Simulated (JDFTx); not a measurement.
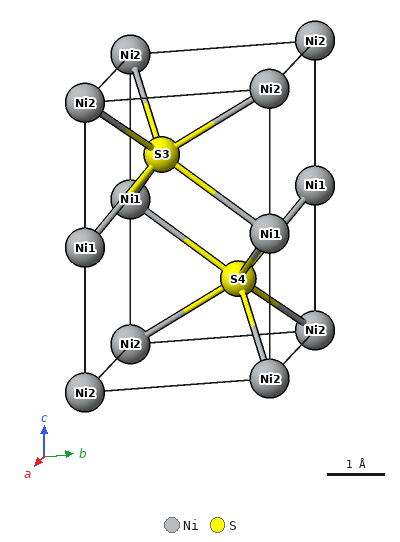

Figure 1. The input geometry (ball-and-stick view of the cell of the calculation, seen slightly off an axis; atoms are numbered from 1 in the order of the input). An atom can appear more than once, as a periodic image.

**Run report: NiS, band-structure run**

- system: NiS (P6₃/mmc, 4 atoms in the cell)
- method: Kohn-Sham DFT of a periodic cell, LDA, PseudoDojo-SR-LDA-0.4.1-standard, spin-polarised (JDFTx 1.7.0 (patched build))

The structure derives from an entry of the Crystallography Open Database.

### Log
```
*************** JDFTx 1.7.0 (patched build) ***************

Input parsed successfully to the following command list (including defaults):
[... the input with its defaults ...]

---------- Initializing the Grid ----------
R =
[      6.47231     -3.23616            0  ]
[            0      5.60519            0  ]
[            0            0      10.0911  ]
unit cell volume = 366.091
G =
[   0.970779    0.56048         -0  ]
[          0    1.12096          0  ]
[          0         -0   0.622644  ]
Minimum fftbox size, Smin = [  60  60  92  ]
Chosen fftbox size, S = [  60  60  96  ]

---------- Initializing tighter grid for wavefunction operations ----------
R =
[      6.47231     -3.23616            0  ]
[            0      5.60519            0  ]
[            0            0      10.0911  ]
unit cell volume = 366.091
G =
[   0.970779    0.56048         -0  ]
[          0    1.12096          0  ]
[          0         -0   0.622644  ]
Minimum fftbox size, Smin = [  44  44  64  ]
Chosen fftbox size, S = [  48  48  64  ]

---------- Exchange Correlation functional ----------
Initalized Slater LDA exchange.
Initalized Perdew-Wang LDA correlation.

---------- Setting up pseudopotentials ----------
Width of ionic core gaussian charges (only for fluid interactions / plotting) set to 0

Reading pseudopotential file 'pseudo/Ni.upf':
  'Ni' pseudopotential, 'SLA  PW   NOGX NOGC' functional
  Generated using ONCVPSP code by D. R. Hamann
  18 valence electrons, 4 orbitals, 6 projectors, 1001 radial grid points, with lMax = 2
    3S    l: 0   occupation:  2.0   eigenvalue: -4.060835
    3P    l: 1   occupation:  6.0   eigenvalue: -2.618750
    3D    l: 2   occupation:  8.0   eigenvalue: -0.335900
    4S    l: 0   occupation:  2.0   eigenvalue: -0.215335
  Core radius for overlap checks: 1.60 bohrs.

Reading pseudopotential file 'pseudo/S.upf':
  'S' pseudopotential, 'SLA  PW   NOGX NOGC' functional
  Generated using ONCVPSP code by D. R. Hamann
  6 valence electrons, 2 orbitals, 6 projectors, 1001 radial grid points, with lMax = 2
    3S    l: 0   occupation:  2.0   eigenvalue: -0.635064
    3P    l: 1   occupation:  4.0   eigenvalue: -0.261175
  Core radius for overlap checks: 1.67 bohrs.

Initialized 2 species with 4 total atoms.

Folded 50 k-points by 1x1x1 to 50 k-points.

---------- Setting up k-points, bands, fillings ----------
No reducable k-points.
Computing the number of bands and number of electrons
Calculating initial fillings.
nElectrons:  48.000000   nBands: 33   nStates: 100

----- Setting up reduced wavefunction bases (one per k-point) -----
average nbasis = 6002.000 , ideal nbasis = 5997.604

---------- Setting up ewald sum ----------
Optimum gaussian width for ewald sums = 2.265148 bohr.
Real space sum over 1089 unit cells with max indices [  5  5  4  ]
Reciprocal space sum over 2873 terms with max indices [  6  6  8  ]

---------- Allocating electronic variables ----------
Reading n_up from file 'run.n_up' ... done
Reading n_dn from file 'run.n_dn' ... done
Initializing wave functions:  linear combination of atomic orbitals
Note: number of bands (33) exceeds available atomic orbitals (28)

----------- Band structure minimization -------------
Minimization will be done independently for each quantum number.

---- Minimization of quantum number:     0  [ +0.0000000 +0.0000000 +0.0000000 ]  0.020000000  spin +1 ----
BandDavidson: Iter:   0  Eband: -0.095621791134581
BandDavidson: Iter:   1  Eband: -0.119047035262128  dEband: -2.342524e-02
BandDavidson: Iter:   2  Eband: -0.125040098817270  dEband: -5.993064e-03
BandDavidson: Iter:   3  Eband: -0.125886727326784  dEband: -8.466285e-04
[... 1456 lines of inner loops ...]
BandDavidson: Iter:   9  Eband: -0.133056622883174  dEband: -1.794422e-06
BandDavidson: Iter:  10  Eband: -0.133057405322124  dEband: -7.824390e-07
BandDavidson: Converged (dEband<1.000000e-06)
	FillingsUpdate:  mu: +0.473956173  nElectrons: 48.000000  magneticMoment: [ Abs: 0.00021  Tot: -0.00017 ]
WARNING: these k-points are no uniform mesh, so that mu and the fillings of partly filled bands are only those of these points: take mu from the calculation that made the density or potential.

Dumping 'bands.eigStats' ...
	eMin: -3.296816 at state 67 ( [ +0.000000 +0.000000 +0.000000 ] spin -1 )
	HOMO: +0.473902 at state 46 ( [ +0.333333 +0.333333 +0.125000 ] spin 1 )
	mu  : +0.473956
	LUMO: +0.474471 at state 74 ( [ +0.285714 +0.000000 +0.500000 ] spin -1 )
	eMax: +0.915235 at state 78 ( [ +0.458333 +0.083333 +0.500000 ] spin -1 )
	HOMO-LUMO gap: +0.000568
	Optical gap  : +0.007093 at state 58 ( [ +0.388889 +0.222222 +0.000000 ] spin -1 )
Done!
```

The run was set up as follows.

### The input
```
lattice Hexagonal 6.4723119768 10.0911375055
coords-type Lattice
ion Ni     0.0000000000     0.0000000000     0.5000000000 1
ion Ni     0.0000000000     0.0000000000     0.0000000000 1
ion S      0.6666666667     0.3333333333     0.7500000000 1
ion S      0.3333333333     0.6666666667     0.2500000000 1

ion-species pseudo/Ni.upf
ion-species pseudo/S.upf
elec-cutoff 49 392
elec-ex-corr lda-PW
elec-smearing Fermi 0.0018374661
elec-n-bands 33
spintype z-spin
initial-magnetic-moments Ni 1 1
elec-initial-magnetization -0.00017 yes
electronic-minimize nIterations 30 energyDiffThreshold 1e-06
davidson-band-ratio 1.3
forces-output-coords Cartesian
include path.kpoints
symmetries none
fix-electron-density run.$VAR

dump-name bands.$VAR
dump End Ecomponents EigStats BandEigs Kpoints Forces
```

### File path.kpoints
```
kpoint +0.0000000000 +0.0000000000 +0.0000000000 0.020000000000
kpoint +0.0833333333 +0.0000000000 +0.0000000000 0.020000000000
kpoint +0.1666666667 +0.0000000000 +0.0000000000 0.020000000000
kpoint +0.2500000000 +0.0000000000 +0.0000000000 0.020000000000
kpoint +0.3333333333 +0.0000000000 +0.0000000000 0.020000000000
kpoint +0.4166666667 +0.0000000000 +0.0000000000 0.020000000000
kpoint +0.5000000000 +0.0000000000 +0.0000000000 0.020000000000
kpoint +0.4444444444 +0.1111111111 +0.0000000000 0.020000000000
kpoint +0.3888888889 +0.2222222222 +0.0000000000 0.020000000000
kpoint +0.3333333333 +0.3333333333 +0.0000000000 0.020000000000
kpoint +0.2916666667 +0.2916666667 +0.0000000000 0.020000000000
kpoint +0.2500000000 +0.2500000000 +0.0000000000 0.020000000000
kpoint +0.2083333333 +0.2083333333 +0.0000000000 0.020000000000
kpoint +0.1666666667 +0.1666666667 +0.0000000000 0.020000000000
kpoint +0.1250000000 +0.1250000000 +0.0000000000 0.020000000000
kpoint +0.0833333333 +0.0833333333 +0.0000000000 0.020000000000
kpoint +0.0416666667 +0.0416666667 +0.0000000000 0.020000000000
kpoint +0.0000000000 +0.0000000000 +0.0000000000 0.020000000000
kpoint +0.0000000000 +0.0000000000 +0.1666666667 0.020000000000
kpoint +0.0000000000 +0.0000000000 +0.3333333333 0.020000000000
kpoint +0.0000000000 +0.0000000000 +0.5000000000 0.020000000000
kpoint +0.0714285714 +0.0000000000 +0.5000000000 0.020000000000
kpoint +0.1428571429 +0.0000000000 +0.5000000000 0.020000000000
kpoint +0.2142857143 +0.0000000000 +0.5000000000 0.020000000000
kpoint +0.2857142857 +0.0000000000 +0.5000000000 0.020000000000
kpoint +0.3571428571 +0.0000000000 +0.5000000000 0.020000000000
kpoint +0.4285714286 +0.0000000000 +0.5000000000 0.020000000000
kpoint +0.5000000000 +0.0000000000 +0.5000000000 0.020000000000
kpoint +0.4583333333 +0.0833333333 +0.5000000000 0.020000000000
kpoint +0.4166666667 +0.1666666667 +0.5000000000 0.020000000000
kpoint +0.3750000000 +0.2500000000 +0.5000000000 0.020000000000
kpoint +0.3333333333 +0.3333333333 +0.5000000000 0.020000000000
kpoint +0.2962962963 +0.2962962963 +0.5000000000 0.020000000000
kpoint +0.2592592593 +0.2592592593 +0.5000000000 0.020000000000
kpoint +0.2222222222 +0.2222222222 +0.5000000000 0.020000000000
kpoint +0.1851851852 +0.1851851852 +0.5000000000 0.020000000000
kpoint +0.1481481481 +0.1481481481 +0.5000000000 0.020000000000
kpoint +0.1111111111 +0.1111111111 +0.5000000000 0.020000000000
kpoint +0.0740740741 +0.0740740741 +0.5000000000 0.020000000000
kpoint +0.0370370370 +0.0370370370 +0.5000000000 0.020000000000
kpoint +0.0000000000 +0.0000000000 +0.5000000000 0.020000000000
kpoint +0.5000000000 +0.0000000000 +0.5000000000 0.020000000000
kpoint +0.5000000000 +0.0000000000 +0.3333333333 0.020000000000
kpoint +0.5000000000 +0.0000000000 +0.1666666667 0.020000000000
kpoint +0.5000000000 +0.0000000000 +0.0000000000 0.020000000000
kpoint +0.3333333333 +0.3333333333 +0.0000000000 0.020000000000
kpoint +0.3333333333 +0.3333333333 +0.1250000000 0.020000000000
kpoint +0.3333333333 +0.3333333333 +0.2500000000 0.020000000000
kpoint +0.3333333333 +0.3333333333 +0.3750000000 0.020000000000
kpoint +0.3333333333 +0.3333333333 +0.5000000000 0.020000000000
```

Launch command:
```bash
jdftx -c 2 -i bands.in -o bands.out
```

### Key numbers

```json
{"quantity": "outcome", "value": "converged"}
{"quantity": "space group (tolerance 0.01 Å)", "value": "P6₃/mmc (194)"}
{"quantity": "electrons treated", "value": "48"}
{"quantity": "gap on the band path", "value": "0.00 eV"}
{"quantity": "hardware", "value": "2 threads of Arm Neoverse V1, 24 GiB of memory available, shared host"}
{"quantity": "wall time", "value": "3.1 min (CPU time 5.7 min)"}
{"quantity": "peak memory", "value": "0.41 GiB"}
```

### Remarks

The settings depart from the standard set-up of this series, which can bear on the numbers. Points of doubt noted for this run: coarse mesh.
